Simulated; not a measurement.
**MgGa15As16 (cell charge −1, with a compensating background) (cell with a defect): density, localisation and related maps**

Input file:

```
crystal:
  lattice:
    - [-5.6579528183, 5.6579528183, -5.6579528183]
    - [5.6579528183, 5.6579528183, 5.6579528183]
    - [5.6579528183, -5.6579528183, -5.6579528183]
  atoms:
    - { symbol: Mg, position: [0.2454549722, 0.7499174816, 6.49494e-05] }
    - { symbol: Ga, position: [-0.0038736264, -0.0010951201, 0.0005227168] }
    - { symbol: Ga, position: [0.4984350624, 0.7501583954, 0.7468880739] }
    - { symbol: Ga, position: [0.7497216465, 0.2501836696, 0.0005130586] }
    - { symbol: Ga, position: [0.2497967833, -0.001162237, 0.7469027865] }
    - { symbol: Ga, position: [0.4984662493, 0.4965666202, 0.0004794979] }
    - { symbol: Ga, position: [0.001091766, 0.2478304984, 0.7518192253] }
    - { symbol: Ga, position: [0.7497320255, 0.7501474492, 0.5005325341] }
    - { symbol: Ga, position: [0.5034015217, 0.0037848837, 0.5027996393] }
    - { symbol: Ga, position: [0.7474009076, 0.5013946615, 0.7517758758] }
    - { symbol: Ga, position: [-0.0038498749, 0.7501653138, 0.2492656497] }
    - { symbol: Ga, position: [0.2496949484, 0.2501155242, 0.5004857416] }
    - { symbol: Ga, position: [0.0010770957, 0.501453308, 0.4981505528] }
    - { symbol: Ga, position: [0.7520279739, 0.0037213587, 0.2540749348] }
    - { symbol: Ga, position: [0.5033957127, 0.2524545306, 0.2541516671] }
    - { symbol: Ga, position: [0.2498052637, 0.4965288769, 0.2491910354] }
    - { symbol: As, position: [0.2533768671, 0.748615414, 0.7414132774] }
    - { symbol: As, position: [-0.0005599932, -0.0025324603, 0.7501775548] }
    - { symbol: As, position: [0.5000797609, 0.7501640174, 0.498180232] }
    - { symbol: As, position: [0.7521106905, 0.2524739616, 0.7531858176] }
    - { symbol: As, position: [0.2497842062, 0.0004993446, 0.498200295] }
    - { symbol: As, position: [0.4970499176, 0.4997979763, 0.7501206135] }
    - { symbol: As, position: [0.0023612092, 0.2524509989, 0.5028124584] }
    - { symbol: As, position: [0.7474176806, 0.7501404551, 0.2508725435] }
    - { symbol: As, position: [0.5070496306, 0.0085740322, 0.2596260706] }
    - { symbol: As, position: [0.752113587, 0.5028203178, 0.5028529818] }
    - { symbol: As, position: [-0.0109678254, 0.7537805195, 0.0043386845] }
    - { symbol: As, position: [0.2497655297, 0.2478114887, 0.2508588074] }
    - { symbol: As, position: [-0.0005519796, 0.4998100197, 0.2478124923] }
    - { symbol: As, position: [0.7473888221, 0.0005102635, 0.0004898737] }
    - { symbol: As, position: [0.5000702269, 0.2478549668, 0.0005355126] }
    - { symbol: As, position: [0.2508626971, 0.4911544291, 0.0017877562] }
  host:
    lattice:
      - [0.0, 2.8289764091, 2.8289764091]
      - [2.8289764091, 0.0, 2.8289764091]
      - [2.8289764091, 2.8289764091, 0.0]
    atoms:
      - { symbol: Ga, position: [0.0, 0.0, 0.0] }
      - { symbol: As, position: [0.75, 0.75, 0.75] }
total_charge: -1
basis:
  ecutwfc: 420
  xc_grid: 2
kpoints:
  mp_grid: { grid: [3, 3, 3], shift: [0.0, 0.0, 0.0] }
hamiltonian:
  xc: pbesol
scf:
  occupations: { method: gaussian, width: 0.02 }
output:
  forces: true
  stress: false
  eigenvalues: true
  charged_corrections:
    defect_position: [0.25, 0.75, 0.0]
    epsilon: [[16.1952, 0.0, 0.0], [0.0, 16.1952, 0.0], [0.0, 0.0, 16.1952]]
  write_density: true
  write_potential: true
  elf: true
  volumetric_format: npy
relax:
  adjacent_minimum: "off"
  f_tol: 0.025
  max_steps: 45
```

Launched as:

```sh
dft run input.yaml --threads 4 --pin off --max-ram 8192MiB --backend cpu --events-out ev --progress --plain --runs-dir out
```

The fields are those of the relaxed geometry.

Level of theory: DFT PBEsol, scalar-relativistic, plane waves, PAW.

In a PAW calculation such maps are meaningful between the atoms, not at the nuclei.

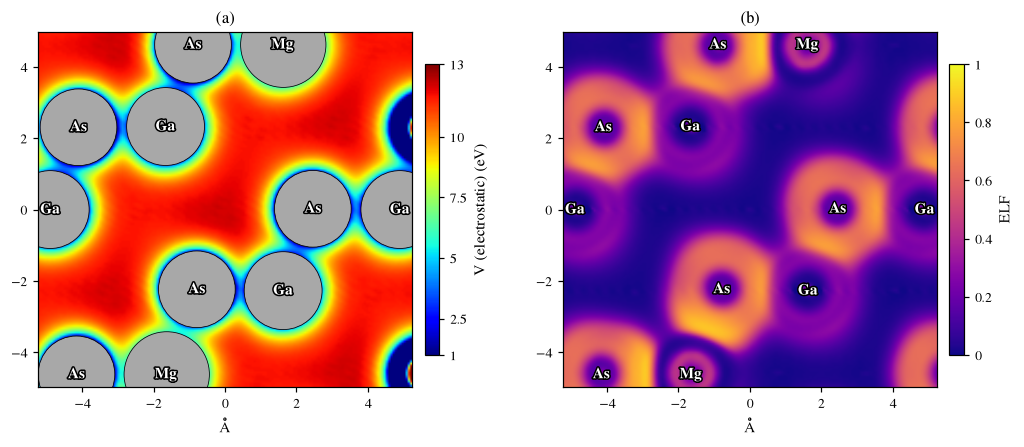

Figure 1. (a) electrostatic potential energy of an electron; (b) ELF on the (011̄) plane of the calculation cell. Grey discs cover the atomic cores in the potential map.

> Read the bonding off the picture.

- The plane passes through Mg, Ga and As nuclei.
- Ga–As (2.44 Å): the ELF peaks at about 0.80 between the atoms; a covalent bond.
- Mg–As (2.53 Å): the ELF peaks at about 0.90 in the valence shell of As, 1.2 Å from its nucleus, and is about 0.85 at the midpoint.
- Outside the cores the potential energy rises away from the atoms and is highest about 2.4 Å from the nearest atoms; its zero is arbitrary.

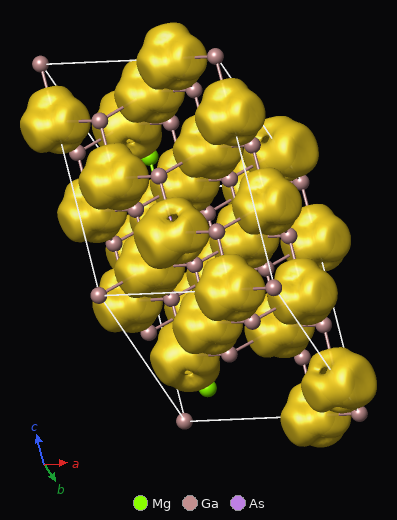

Figure 2. Isosurface of the electron localisation function at 0.6 (yellow), seen at an oblique angle. Only the valence region is drawn (cores and ρ < 0.01 e/Å³ removed). Sticks mark near contacts.

> Where are the electrons localised?

The surface consists of 16 regions on As in which the atom's valence shell and bonds are merged, counted in one cell of 32 atoms. Any copies at cell faces, edges or corners count once. Along the contacts the grid gives the following. Ga–As (2.42 Å): the ELF peaks at about 0.75 between the atoms; a shared electron pair.

> Metal or insulator at this level of theory?

It is gapped, with a Kohn–Sham gap of 0.51 eV at the computed k-points, an upper bound to the gap of this method.

Time and hardware: the PBEsol relaxation behind this (32 atoms in its input) took 14 min of wall time on 4 threads of Arm Neoverse N1, with a peak memory of 4.8 GiB. The machine was shared with other jobs. The program was a development build.
